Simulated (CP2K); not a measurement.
## SnS: 6 runs along one coordinate

System: SnS (4 atoms in the cell).
Method: Kohn-Sham DFT of a periodic cell, PBE, GTH-PBE with UZH-TZVP basis, no spin polarisation (CP2K 2026.2).

The 6 runs differ only in the geometry, by an even scaling of the cell at fixed fractional positions. The structure derives from an entry of the Crystallography Open Database.

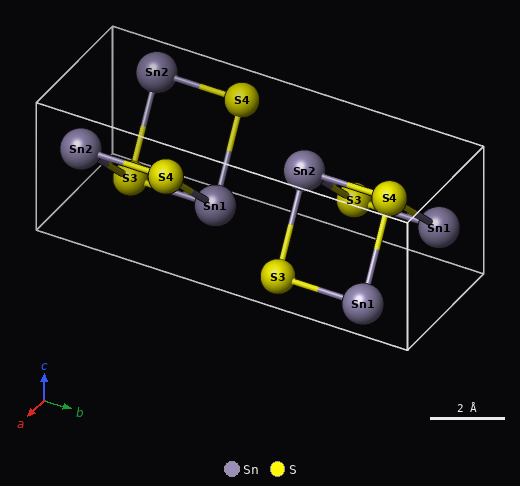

Figure 1. The structure of run 4 (ball-and-stick view of the cell 2 times as large as that of the calculation, set on its symmetry axes, seen at an oblique angle; atoms are numbered from 1 in the order of the input).

## Input of run 4
```
&GLOBAL
  PROJECT sns_eos
  RUN_TYPE ENERGY_FORCE
  PRINT_LEVEL LOW
&END GLOBAL
&FORCE_EVAL
  METHOD QS
  STRESS_TENSOR ANALYTICAL
  &DFT
    BASIS_SET_FILE_NAME BASIS_MOLOPT_UZH
    POTENTIAL_FILE_NAME POTENTIAL_UZH
    WFN_RESTART_FILE_NAME previous-RESTART.kp
    &MGRID
      CUTOFF 450
      REL_CUTOFF 60
      NGRIDS 4
    &END MGRID
    &QS
      METHOD GPW
      EPS_DEFAULT 1.0E-10
    &END QS
    &KPOINTS
      SCHEME MONKHORST-PACK 7 7 7
      GAMMA_CENTERED T
      SYMMETRY T
      SYMMETRY_BACKEND SPGLIB
    &END KPOINTS
    &SCF
      SCF_GUESS RESTART
      EPS_SCF 1.0E-6
      MAX_SCF 100
      ADDED_MOS 14
      CHOLESKY OFF
      EPS_EIGVAL 1.0E-7
      &DIAGONALIZATION ON
        ALGORITHM STANDARD
      &END DIAGONALIZATION
      &MIXING ON
        METHOD BROYDEN_MIXING
        ALPHA 0.4
        BETA 1.5
        NBUFFER 8
      &END MIXING
      &SMEAR ON
        METHOD FERMI_DIRAC
        ELECTRONIC_TEMPERATURE [K] 580.226
      &END SMEAR
    &END SCF
    &XC
      &XC_FUNCTIONAL PBE
      &END XC_FUNCTIONAL
    &END XC
    &PRINT
      &KPOINTS ON
      &END KPOINTS
      &MULLIKEN ON
      &END MULLIKEN
      &MO ON
        ENERGIES T
        OCCUPATION_NUMBERS T
        &EACH
          QS_SCF 0
        &END EACH
        ADD_LAST NUMERIC
      &END MO
    &END PRINT
  &END DFT
  &SUBSYS
    &CELL
      A 6.1436218454 0.0000000000 0.0000000000
      B -4.7247065455 3.9269883419 0.0000000000
      C 0.0000000000 0.0000000000 4.2046630578
      PERIODIC XYZ
    &END CELL
    &COORD
      SCALED
      Sn  0.1200000000 0.8800000000 0.7500000000
      Sn  0.8800000000 0.1200000000 0.2500000000
      S   0.3490000000 0.6510000000 0.7500000000
      S   0.6510000000 0.3490000000 0.2500000000
    &END COORD
    &KIND Sn
      BASIS_SET TZVP-MOLOPT-PBE-GTH-q4
      POTENTIAL GTH-PBE-q4
    &END KIND
    &KIND S
      BASIS_SET TZVP-MOLOPT-PBE-GTH-q6
      POTENTIAL GTH-PBE-q6
    &END KIND
    &PRINT
      &ATOMIC_COORDINATES ON
      &END ATOMIC_COORDINATES
      &CELL ON
      &END CELL
      &SYMMETRY ON
      &END SYMMETRY
    &END PRINT
  &END SUBSYS
  &PRINT
    &FORCES ON
    &END FORCES
    &STRESS_TENSOR ON
    &END STRESS_TENSOR
  &END PRINT
&END FORCE_EVAL
```

Command:
```bash
OMP_NUM_THREADS=1 cp2k.psmp -i sns_eos.inp -o sns_eos.out
```

Lattice vectors (Å) and fractional positions of run 4:
```
   6.143622    0.000000    0.000000
  -4.724707    3.926988    0.000000
   0.000000    0.000000    4.204663
Sn  0.120000  0.880000  0.750000
Sn  0.880000  0.120000  0.250000
S   0.349000  0.651000  0.750000
S   0.651000  0.349000  0.250000
```

Run 5 differs from it as follows:
```diff
-      A 6.1436218454 0.0000000000 0.0000000000
-      B -4.7247065455 3.9269883419 0.0000000000
-      C 0.0000000000 0.0000000000 4.2046630578
+      A 6.1835166116 0.0000000000 0.0000000000
+      B -4.7553873178 3.9524889807 0.0000000000
+      C 0.0000000000 0.0000000000 4.2319668298
```

## Results, with one run withheld

```csv
run,volume per atom (Å³),"free energy per atom, from the lowest run given (meV)",pressure (GPa),gap on the mesh (eV)
1,23.371,13.14,3.51,0.61
2,23.869,4.48,2.09,0.69
3,24.366,0.00,0.82,0.77
4,25.360,1.93,−1.36,0.91
5,25.858,?,?,?
6,26.355,16.03,−3.12,1.00
```

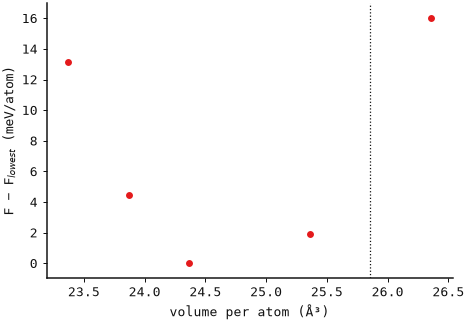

Figure 2. Free energy per atom of the runs given; the dotted line marks run 5.

Estimate the energy of run 5 from the others.

A cubic polynomial in V^(−2/3) (the Birch–Murnaghan form), fitted to the 5 runs given, misses them by under 0.01 meV per atom. With x = V^(−2/3) − 0.11814 Å⁻², it reads F = −0.81738 + 390.55 x + 6.9674e+05 x² + 8.5402e+05 x³ (meV per atom). At run 5 it gives 7.62 meV per atom, and the run itself gives 7.62. The slope of the fit gives a pressure −dF/dV of −2.29 GPa there, and the run prints −2.29 GPa. The fit has its minimum at 24.715 Å³ per atom, where V d²F/dV² gives 55.7 GPa. Cell shape and fractional positions are held, so this is the stiffness under even scaling; the relaxed bulk modulus wasn't computed and can be far lower in a crystal of layers, chains or molecules like this one. The gap on the mesh goes, without turning, from 0.61 eV in run 1 to 1.00 eV in run 6; run 5 has 0.95 eV. These are gaps of this functional on this mesh, which can miss the band edges; they aren't the measured gap.

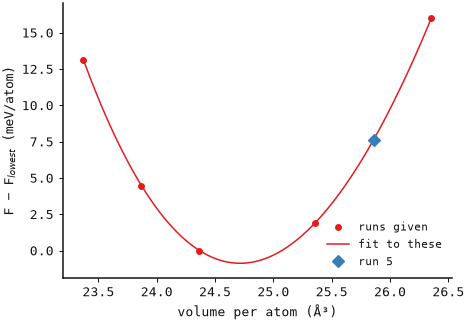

Figure 3. The fit and the withheld run.

## Some lines of the output (run 5)
```
[...]
 CELL| Volume [angstrom^3]:                                           103.430460
 CELL_REF| Volume [angstrom^3]:                                       103.430460
                        Smear method:                                FERMI_DIRAC
  Step     Update method      Time    Convergence         Total energy    Change
  Fermi energy:                                                 0.15475953298703
  Total energy:                                               -27.46694750734970
  Total energy (extrapolated to T->0):                        -27.46694746479831
 MO| E(Fermi):            0.154760 a.u.          4.211221 eV
 MO| Band gap:            0.138232 a.u.          3.761490 eV
 MO| Band gap:            0.154041 a.u.          4.191663 eV
```

Run times: 6 timed runs behind this (PBE single point; inputs of 4 atoms) took 21 to 24 s of wall time each (median 22 s), on one thread of Arm Neoverse V2. The hosts were shared, so the times are rough.
